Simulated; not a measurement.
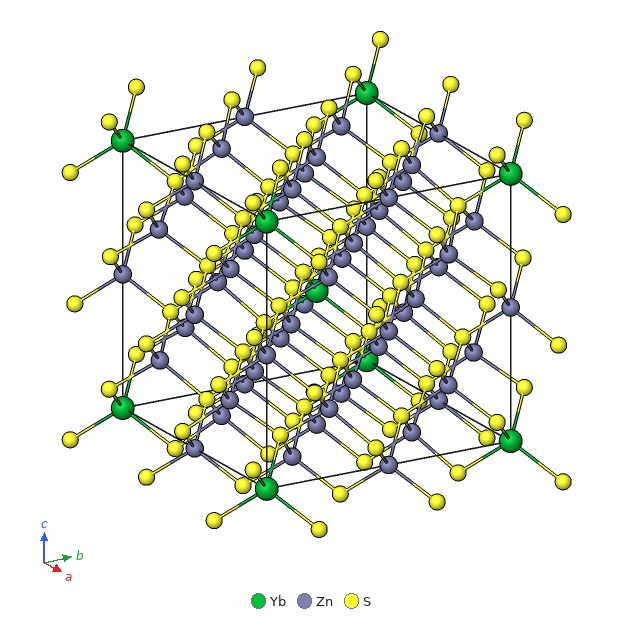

Structure drawing (ball-and-stick), viewed from a general direction. Thin lines show the drawn cell (a repeat of the simulation cell), with boundary atoms drawn in all their periodic places. A few atoms beyond the faces are included.

- The structure is one of YbZn15S16.
- Within 0.01 Å the space group is I-43m (No. 217), body-centred cubic.
- Content of the cell: 2 Yb, 30 Zn, 32 S (Z = 2).
- The neighbours of Yb are four S in a tetrahedral arrangement. Zn is coordinated by four S in a tetrahedral arrangement.
- The bonds build a three-dimensional framework.

The structure comes from a structure listed in the Materials Project, repeated into a supercell with a point defect put in. The atoms were relaxed in a fixed cell with DFT PBE+U, scalar-relativistic, plane waves, PAW.

Cost: the PBE+U relaxation behind this (32 atoms in its input) took 11 min (wall time) on 8 threads of Arm Neoverse N1, with a peak memory of 4.4 GiB. The host was shared with other jobs. The program was a development build.
